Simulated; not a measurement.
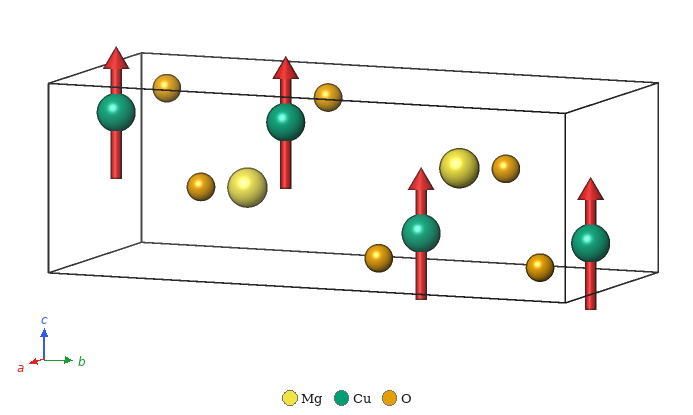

The crystal in a spheres-only representation, seen slightly off an axis. Thin lines show the simulation cell, with boundary atoms drawn in all their periodic places. Arrows are the site magnetic moments above 0.25 μB (those induced on non-metal atoms are left out); longer means larger, and red and blue are up and down (without spin-orbit coupling the axis itself is arbitrary).

This is the lowest state found for MgCu₂O₃. All computed values are from the program, DFT, PAW plane waves, PBE+U. Settings: a basis cut at 420 eV, Brillouin-zone sampling on a 5×2×6 mesh, Fermi-Dirac smearing of 0.1 eV, U_eff = 5.54 eV on Cu d, collinear spins.

### What is the magnetic arrangement?

Ferromagnetic (within this cell). Site moments: 4 Cu +0.6 μB. The net spin moment of the whole cell is 3.8 μB, including what lies between the atoms and on sites without an arrow.

The structure is a structure as deposited in the Crystallography Open Database, scaled to 102.2 % of the listed volume; no relaxation was done. It was run through an electronic-structure code as a DFT input.

Run time: the run behind this (12 atoms in its input) needed 82 s of wall time on 2 threads (processor not recorded). The program was a development build.
